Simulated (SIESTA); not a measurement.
## Al2Cu: 7 runs along one coordinate

System: Al2Cu (I4/mmm, 3 atoms in the cell).
Method: Kohn-Sham DFT of a periodic cell, LDA, PseudoDojo 0.4 standard, converted to PSML, no spin polarisation (SIESTA 5.4.2).

The 7 runs differ only in the geometry, by an even scaling of the cell at fixed fractional positions. The structure derives from a Materials Project entry.

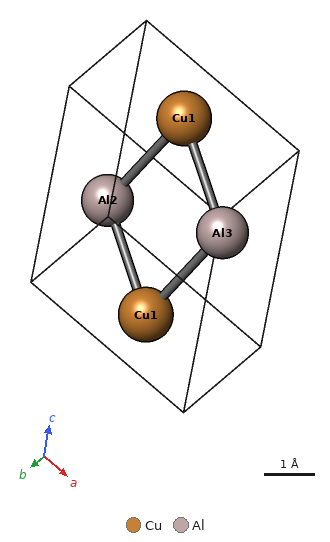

Figure 1. The structure of run 4 (ball-and-stick view of the cell of the calculation, seen at an oblique angle; atoms are numbered from 1 in the order of the input). An atom can appear more than once, as a periodic image.

## Input of run 4
```
SystemName                      Al2Cu
SystemLabel                     Al2Cu
NumberOfSpecies                 2
NumberOfAtoms                   3
%block ChemicalSpeciesLabel
  1  29 Cu
  2  13 Al
%endblock ChemicalSpeciesLabel

LatticeConstant                 1.0 Ang
%block LatticeVectors
    -2.0303375000     2.0303375000     2.8510940000
     2.0303375000    -2.0303375000     2.8510940000
     2.0303375000     2.0303375000    -2.8510940000
%endblock LatticeVectors
AtomicCoordinatesFormat         Fractional
%block AtomicCoordinatesAndAtomicSpecies
     0.5000000000     0.5000000000     0.0000000000  1  Cu
     0.2500000000     0.7500000000     0.5000000000  2  Al
     0.7500000000     0.2500000000     0.5000000000  2  Al
%endblock AtomicCoordinatesAndAtomicSpecies

%block kgrid.MonkhorstPack
    9   0   0  0.0
    0   9   0  0.0
    0   0   9  0.0
%endblock kgrid.MonkhorstPack
XC.Functional                   LDA
XC.Authors                      PW92
PAO.BasisSize                   DZP
PAO.EnergyShift                 0.003 Ry
Mesh.Cutoff                     800 Ry
OccupationFunction              FD
ElectronicTemperature           0.05 eV
MaxSCFIterations                120
SCF.MustConverge                false
SCF.Mixer.Method                Pulay
SCF.Mixer.Weight                0.25
SCF.Mixer.History               8
SCF.DM.Tolerance                5.0e-05
SCF.H.Tolerance                 1.0e-03 eV
WriteForces                     true
Charge.Mulliken                 end
BandLinesScale                  ReciprocalLatticeVectors
%block BandLines
    1    0.000000   0.000000   0.000000  \Gamma
   11    0.000000   0.000000   0.500000  X
    6   -0.253562   0.253562   0.500000  Y
    4   -0.376781   0.376781   0.376781  S
   12    0.000000   0.000000   0.000000  \Gamma
   11    0.500000   0.500000  -0.500000  Z
    4    0.376781   0.623219  -0.376781  S1
    7    0.000000   0.500000   0.000000  N
    8    0.250000   0.250000   0.250000  P
    8    0.500000   0.500000  -0.253562  Y1
    5    0.500000   0.500000  -0.500000  Z
    1    0.000000   0.000000   0.500000  X
    6    0.250000   0.250000   0.250000  P
%endblock BandLines
%block PAO.Basis
  Cu 5
  n=3 0 2
    2.379 0.000
  n=4 0 2
    7.181 0.000
  n=3 1 2
    2.662 0.000
  n=4 1 1
    7.181
  n=3 2 2
    4.908 0.000
%endblock PAO.Basis
```

Command:
```bash
siesta < Al2Cu.fdf > Al2Cu.out 2>&1
```

Run 6 has the same physical settings and fractional positions; its lattice vectors (Å) are:
```
  -2.057056    2.057056    2.888613
   2.057056   -2.057056    2.888613
   2.057056    2.057056   -2.888613
```

## Results, with one run withheld

```tsv
run	volume per atom (Å³)	free energy per atom, from the lowest run given (meV)	pressure (GPa)
1	14.730	4.24	3.48
2	15.044	0.00	0.92
3	15.357	0.49	−1.35
4	15.671	5.18	−3.39
5	15.984	13.64	−5.21
6	16.297	?	?
7	16.611	40.29	−8.28
```

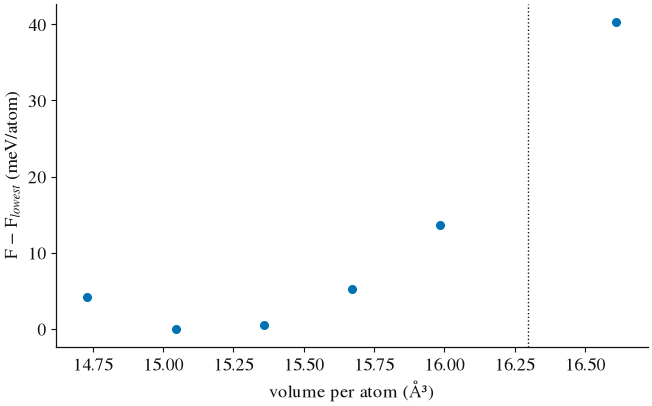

Figure 2. Free energy per atom of the runs given; the dotted line marks run 6.

What should run 6 give?

A cubic polynomial in V^(−2/3) (the Birch–Murnaghan form), fitted to the 6 runs given, misses them by at most 0.01 meV per atom. With x = V^(−2/3) − 0.16054 Å⁻², it reads F = 2.8429 − 2373 x + 4.4058e+05 x² + 6.1838e+05 x³ (meV per atom). At run 6 it gives 25.44 meV per atom, and the run itself gives 25.47. The slope of the fit gives a pressure −dF/dV of −6.84 GPa there, and the run prints −6.83 GPa. The fit has its minimum at 15.165 Å³ per atom, where V d²F/dV² gives 111 GPa. Cell shape and fractional positions are held, so this is the stiffness under even scaling; the relaxed bulk modulus wasn't computed.

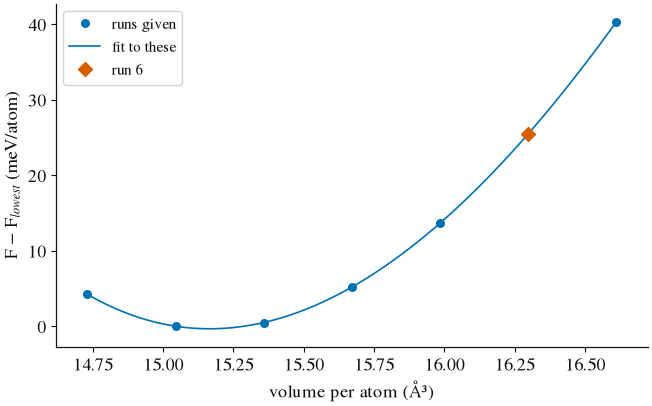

Figure 3. The fit and the withheld run.

## Some lines of the output (run 6)
```
[...]
outcell: Cell volume (Ang**3)        :     48.8924
stepf: Fermi-Dirac step function
siesta: Etot    =     -5196.233292
siesta: FreeEng =     -5196.259650
        iscf     Eharris(eV)        E_KS(eV)     FreeEng(eV)     dDmax    Ef(eV) dHmax(eV)
siesta: E_KS(eV) =            -5284.0075
siesta: E_KS - E_eggbox =     -5284.0075
siesta: Etot    =     -5284.007516
siesta: FreeEng =     -5284.020066
siesta:         Fermi =      -5.181678
siesta: Cell volume =         48.892398 Ang**3
    Orbital volume contribution        =           4.458016 eV
```

Notes: Points of doubt noted for this run: mulliken charges of long orbitals. With a small basis of atomic orbitals these values can differ much from converged plane-wave results.

Wall-clock times with 3 atoms in the input: LDA band structure, 2.7 min; LDA single point (6 runs), 2.6 to 3 min each. They ran on one thread of Intel Xeon Platinum 8488C (Sapphire Rapids). This isn't a like-for-like benchmark. The hosts were shared with other jobs.
